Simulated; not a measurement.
**Two runs on Ta**

System: Ta (2 atoms in the cell).
Method of run A: DFT r2SCAN, scalar-relativistic, plane waves, PAW, no spin polarisation.

The structure derives from a Materials Project entry. Text and figures count atoms from 1; the logs count them from 0 in places.

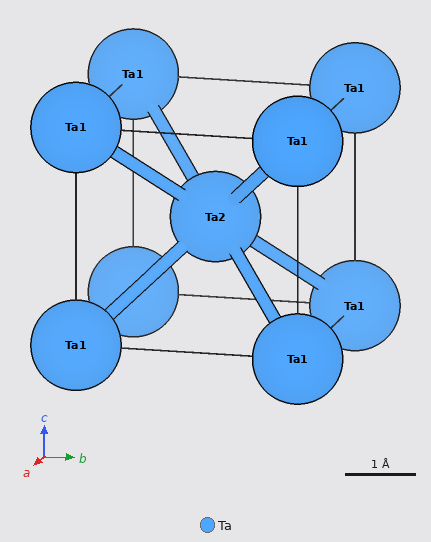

**Figure 1.** The structure (ball-and-stick view of the cell of the calculation, seen slightly off an axis; atoms are numbered from 1 in the order of the input). An atom can appear more than once, as a periodic image. Near neighbours in the periodic cell (some may lie outside the picture): Ta has 8 Ta at 2.84 Å.

**The input, run A**
```yaml
crystal:
  lattice:
    - [3.3046647258, 0.0, 0.0]
    - [0.0, 3.3046647258, 0.0]
    - [0.0, 0.0, 3.2385714313]
  atoms:
    - { symbol: Ta, position: [0.0, 0.0, 0.0] }
    - { symbol: Ta, position: [0.5, 0.5, 0.5] }
basis:
  ecutwfc: 500
kpoints:
  mp_grid: { grid: [16, 16, 16] }
hamiltonian:
  xc: r2scan
scf:
  occupations: { method: gaussian, width: 0.1 }
output:
  forces: true
  stress: true
  eigenvalues: true
```

Command:
```bash
dft run input.yaml --threads 1 --pin off --max-ram 2560MiB --backend cpu --events-out ev --progress --plain --runs-dir out
```

Hardware: 1 thread of AMD EPYC (Zen 3), 189 GiB of memory available, shared host.

**Output, shortened to warnings, some set-up lines, iterations and results (run A)**
```
Basis set: ecut = 500 eV, 907 PW (Γ), exchange–correlation on 100×100×96 points (64 copies of the dense FFT grid, shifted against one another)
Symmetry: 32 space group operations
k-points: 405 of 4096
Initial density: superposition of atomic densities (neutral atoms: chi_scale 0, normalization atom), corrected by the library's trained network
[...]
SCF iter   1: F=—  HF=-19888.589326 eV  |F-HF|=—  |Δ(HF+E_count)|=         —  Δρ=6.16e-3  dr2=3.46e-3  dr2_τ=3.29e-2  ethr=1.77e-3  ⟨swp⟩=5.3  Hψ=33750  notcnv=0
SCF iter   2: F=—  HF=-19888.627062 eV  |F-HF|=—  |Δ(HF+E_count)|=   3.77e-2  Δρ=4.02e-3  dr2=1.71e-3  dr2_τ=5.58e-4  ethr=1.33e-5  ⟨swp⟩=2.0  Hψ=14630  notcnv=0  defer=2
SCF iter   3: F=—  HF=-19888.629004 eV  |F-HF|=—  |Δ(HF+E_count)|=   1.94e-3  Δρ=4.35e-4  dr2=4.58e-5  dr2_τ=2.31e-5  ethr=6.59e-6  ⟨swp⟩=2.3  Hψ=11338  notcnv=0  defer=2
SCF iter   4: F=—  HF=-19888.629021 eV  |F-HF|=—  |Δ(HF+E_count)|=   1.63e-5  Δρ=2.09e-4  dr2=5.21e-6  dr2_τ=1.88e-6  ethr=1.76e-7  ⟨swp⟩=2.2  Hψ=11112  notcnv=0  defer=2
SCF iter   5: F=—  HF=-19888.629025 eV  |F-HF|=—  |Δ(HF+E_count)|=   4.73e-6  Δρ=2.49e-5  dr2=1.63e-7  dr2_τ=6.83e-8  ethr=2.01e-8  ⟨swp⟩=3.0  Hψ=12440  notcnv=0  defer=2
SCF iter   6: F=-19888.629025 eV  HF=-19888.629025 eV  |F-HF|=1.30e-8  |Δ(HF+E_count)|=   9.68e-9  Δρ=1.04e-5  dr2=1.79e-8  dr2_τ=3.75e-9  ethr=3.85e-10  ⟨swp⟩=5.5  Hψ=26617  …
SCF 1 converged in 6 iterations: F = -19888.629025 eV  dr2 = 1.79e-8
SCF converged after 6 iterations
Free energy (F): -19888.629025 eV
Harris-Foulkes:  -19888.629025 eV  (|F-HF|=1.30e-8)
Internal energy: -19888.616028 eV  (E = F + TS)
E sigma→0 (E₀):  -19888.622526 eV
Entropy (-TS):   -0.012998 eV (-6.499 meV/atom)
Fermi energy:    18.867302 eV
--- Per-component energies (eV) ---
  E_band       = -222.378737
  E_kinetic    = 735.470844
  E_local      = -1074.221784  (includes V_loc(G=0)·N_el)
  E_nonlocal   = 30.464444
  E_hartree    = 374.835165
  E_xc         = -409.366007
  E_vxc        = -444.934277  (∫ρ·V_xc dr)
  E_paw        = -16846.285498  (= ΣΔE_a)
  E_vpaw       = -241.328269  (= ΣTr[D̂ρ^β])
  E_aug_tail   = 0.000166  (compensation charges beyond the density's cutoff)
  E_vtau       = 22.499374  (kinetic-family band-sum trace: ∫τ·v_τ [+ j·A + Jᵃ·Aᵃ] dr)
  E_ewald      = -2698.000797
  E_core_change = -1.512561  (= ΣΔE_core)
  E_smearing   = -0.012998  (= −TS)
  E_closure    = -0.000000  (closes the sum)
  Σ components = -19888.629025   (vs F -19888.629025, Δ=0.00e0)
--- Forces (eV/Å), atoms counted from 1 ---
  atom   1  Ta    -0.00000000    -0.00000000     0.00000000
  atom   2  Ta     0.00000000    -0.00000000     0.00000000
  max |Σ_I F_I| component: 1.06e-29 eV/Å
--- Stress (GPa, compression-positive) ---
        3.694090      -0.000000       0.000000
        0.000000       3.694090       0.000000
        0.000000       0.000000       5.886307
  P = ⅓ Tr σ = 4.4248 GPa (44.248 kbar)
```

The input of run B differs as follows (lines with − go, lines with + come):
```diff
-    - [0.0, 0.0, 3.2385714313]
+    - [0.0, 0.0, 3.5029446094]
```

What does this change do to the results?

With the same functional and potentials, run B lies 41.2 meV per atom higher. The pressure goes from 4.42 to −10.25 GPa. The volume per atom goes from 17.68 to 19.13 Å³. The number of SCF iterations is the same. The plane waves at Γ go from 907 to 965.

**Output, shortened to warnings, some set-up lines, iterations and results (run B)**
```
Basis set: ecut = 500 eV, 965 PW (Γ), exchange–correlation on 100×100×108 points (64 copies of the dense FFT grid, shifted against one another)
Symmetry: 32 space group operations
k-points: 405 of 4096
Initial density: superposition of atomic densities (neutral atoms: chi_scale 0, normalization atom), corrected by the library's trained network
[...]
SCF iter   1: F=—  HF=-19888.517752 eV  |F-HF|=—  |Δ(HF+E_count)|=         —  Δρ=5.89e-3  dr2=3.48e-3  dr2_τ=2.66e-2  ethr=1.77e-3  ⟨swp⟩=5.3  Hψ=33305  notcnv=0
SCF iter   2: F=—  HF=-19888.544658 eV  |F-HF|=—  |Δ(HF+E_count)|=   2.69e-2  Δρ=3.92e-3  dr2=1.92e-3  dr2_τ=5.82e-4  ethr=1.34e-5  ⟨swp⟩=2.0  Hψ=14463  notcnv=0
SCF iter   3: F=—  HF=-19888.546658 eV  |F-HF|=—  |Δ(HF+E_count)|=   2.00e-3  Δρ=3.58e-4  dr2=3.17e-5  dr2_τ=2.50e-5  ethr=7.40e-6  ⟨swp⟩=2.0  Hψ=11165  notcnv=0
SCF iter   4: F=—  HF=-19888.546669 eV  |F-HF|=—  |Δ(HF+E_count)|=   1.06e-5  Δρ=2.09e-4  dr2=4.84e-6  dr2_τ=2.23e-6  ethr=1.22e-7  ⟨swp⟩=2.5  Hψ=11527  notcnv=0
SCF iter   5: F=—  HF=-19888.546673 eV  |F-HF|=—  |Δ(HF+E_count)|=   4.45e-6  Δρ=2.88e-5  dr2=1.95e-7  dr2_τ=6.28e-8  ethr=1.86e-8  ⟨swp⟩=3.0  Hψ=12476  notcnv=0
SCF iter   6: F=-19888.546673 eV  HF=-19888.546673 eV  |F-HF|=1.68e-8  |Δ(HF+E_count)|=   5.14e-8  Δρ=1.11e-5  dr2=1.96e-8  dr2_τ=4.10e-9  ethr=3.85e-10  ⟨swp⟩=5.5  Hψ=26542  …
SCF 1 converged in 6 iterations: F = -19888.546673 eV  dr2 = 1.96e-8
SCF converged after 6 iterations
Free energy (F): -19888.546673 eV
Harris-Foulkes:  -19888.546673 eV  (|F-HF|=1.68e-8)
Internal energy: -19888.533859 eV  (E = F + TS)
E sigma→0 (E₀):  -19888.540266 eV
Entropy (-TS):   -0.012815 eV (-6.407 meV/atom)
Fermi energy:    17.261333 eV
--- Per-component energies (eV) ---
  E_band       = -266.602349
  E_kinetic    = 729.540018
  E_local      = -1163.651115  (includes V_loc(G=0)·N_el)
  E_nonlocal   = 28.621762
  E_hartree    = 399.205910
  E_xc         = -407.258968
  E_vxc        = -441.810220  (∫ρ·V_xc dr)
  E_paw        = -16845.229923  (= ΣΔE_a)
  E_vpaw       = -239.980291  (= ΣTr[D̂ρ^β])
  E_aug_tail   = 0.000162  (compensation charges beyond the density's cutoff)
  E_vtau       = 22.265321  (kinetic-family band-sum trace: ∫τ·v_τ [+ j·A + Jᵃ·Aᵃ] dr)
  E_ewald      = -2628.249143
  E_core_change = -1.512561  (= ΣΔE_core)
  E_smearing   = -0.012815  (= −TS)
  E_closure    = 0.000000  (closes the sum)
  Σ components = -19888.546673   (vs F -19888.546673, Δ=0.00e0)
--- Forces (eV/Å), atoms counted from 1 ---
  atom   1  Ta     0.00000000    -0.00000000    -0.00000000
  atom   2  Ta     0.00000000    -0.00000000    -0.00000000
  max |Σ_I F_I| component: 5.49e-29 eV/Å
--- Stress (GPa, compression-positive) ---
       -8.543217       0.000000       0.000000
        0.000000      -8.543217      -0.000000
        0.000000      -0.000000     -13.660622
  P = ⅓ Tr σ = -10.2490 GPa (-102.490 kbar)
```

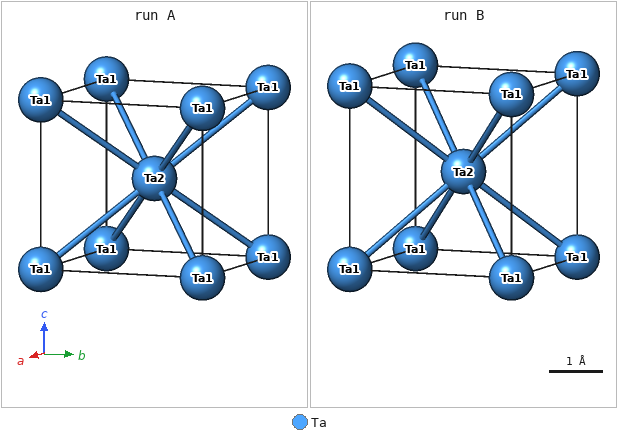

**Figure 2.** The two input geometries at one scale (ball-and-stick view of the cell of the calculation, seen slightly off an axis). The atoms keep their places relative to the cell (all moves are under 0.005 Å). The volume changes by +8.2 %, with a = b stay at 3.305 Å, c 3.239 → 3.503 Å (+8.2 %). Among the contacts that change: Ta1–Ta2 2.843 → 2.920 Å.

**The two runs side by side**

```csv
quantity,run A,run B
outcome,converged,converged
free energy per atom (eV),−9944.3145,−9944.2733
"energy per atom, smearing taken to zero (eV)",−9944.3113,−9944.2701
gap on the mesh (eV),0.00,0.00
pressure (GPa),4.42,−10.25
volume per atom (Å³),17.68,19.13
largest force (eV/Å),0.000,0.000
SCF iterations,6,6
irreducible k-points,405,405
plane waves at Γ,907,965
wall time (shared host),51 s,56 s
```

For both runs: Spin–orbit coupling is left out, which matters for Ta. For run B: The cell is under a tension of 10.2 GPa at this level, so it is not at its volume of zero pressure.
